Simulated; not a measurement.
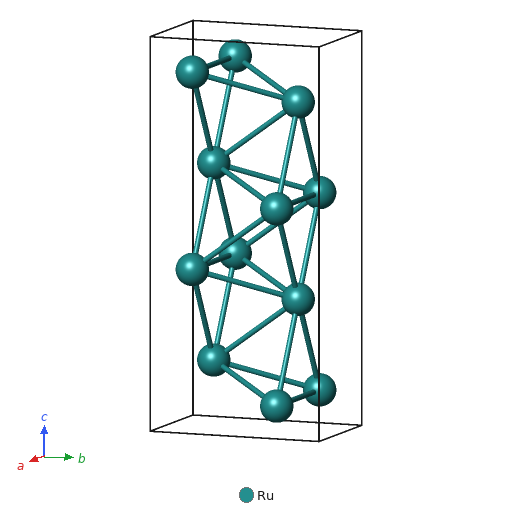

System: Ru, space group P6_3/mmc (No. 194). The picture shows the cell.

Starting cell:
```xyz
8
Lattice="1.3600 -2.3556 0.0000 0.0000 0.0000 -4.2968 8.1601 4.7112 0.0000" Properties=species:S:1:pos:R:3 pbc="T T T"
Ru    7.4801    2.7482   -3.2226
Ru    0.6800    0.3926   -3.2226
Ru    3.4000    0.3926   -3.2226
Ru    4.7600    2.7482   -3.2226
Ru    7.4801    4.3186   -1.0742
Ru    2.0400   -0.3926   -1.0742
Ru    3.4000    1.9630   -1.0742
Ru    6.1201    1.9630   -1.0742
```

How it was computed, with an electronic-structure code: rigid slide of a crystal across a plane by tilting cell vector c, one fault a cell, unrelaxed, by plane-wave density functional theory with PAW datasets, free energies less that of the undisturbed cell; scalar-relativistic. Level: PBE, no spin polarisation.

- wave cutoff: 420 eV
- k mesh: 21×14×7
- occupations: Gaussian
- smearing width: 0.15 eV
- k shift: (0, 0, 0) (mesh steps)
- start: relaxed
- height of the cut: 0 (fraction of cell vector c)
- slip vector: (1, -1) (multiples of cell vectors a and b)

The points at slip 0.6667 and 0.8333 follow from computed ones by symmetry.

Predict the fault energy and shear traction against slip. The slip takes the values 0.0000, 0.0833, 0.1667, 0.2500, 0.3333, 0.5000, 0.6667, 0.8333.

The highest fault energy among the points, a lower bound to the barrier to rigid slip along this vector, is 6290 mJ/m² at slip 0.5; no local minimum, hence no metastable fault, shows among the points. The shear traction goes from 0.00 GPa at slip 0.0000 to −39.32 GPa at 0.8333, not monotonically, with a high of 39.32 GPa at 0.1667.

| slip (fraction of the slip vector) | fault energy (mJ/m²) | shear traction (GPa) |
| --- | --- | --- |
| 0.0000 | 0.0 | 0.00 |
| 0.0833 | 704.6 | 30.90 |
| 0.1667 | 2297.4 | 39.32 |
| 0.2500 | 3829.8 | 34.36 |
| 0.3333 | 5169.6 | 27.14 |
| 0.5000 | 6292.3 | 0.00 |
| 0.6667 | 5169.6 | −27.14 |
| 0.8333 | 2297.4 | −39.32 |

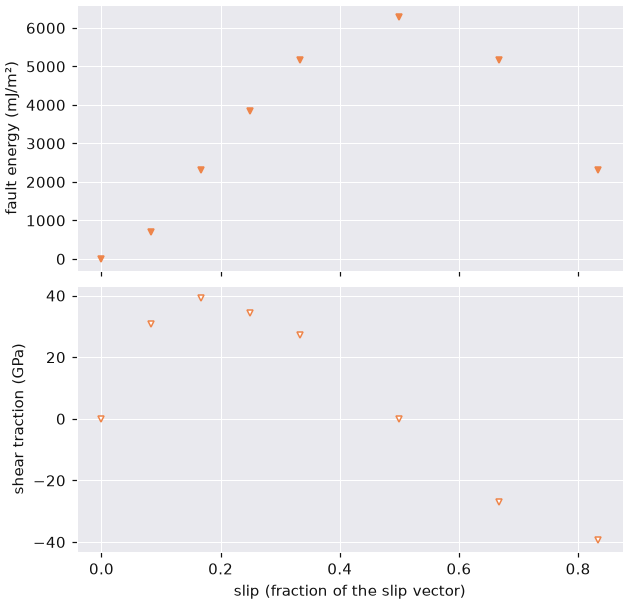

Caveats: atoms far too close at some points of the scan.

Cost: 6 of the runs behind this (PBE single point; inputs of 8 atoms) took 50 s to 2.1 min of wall time each (median 1.9 min), on 2 threads of Intel Xeon Platinum 8488C (Sapphire Rapids). Launch command: `dft run input.yaml --threads 2 --pin off --max-ram 5120MiB --backend cpu --events-out ev --progress --plain --runs-dir out`. The hosts were shared with other jobs. The program was a development build.
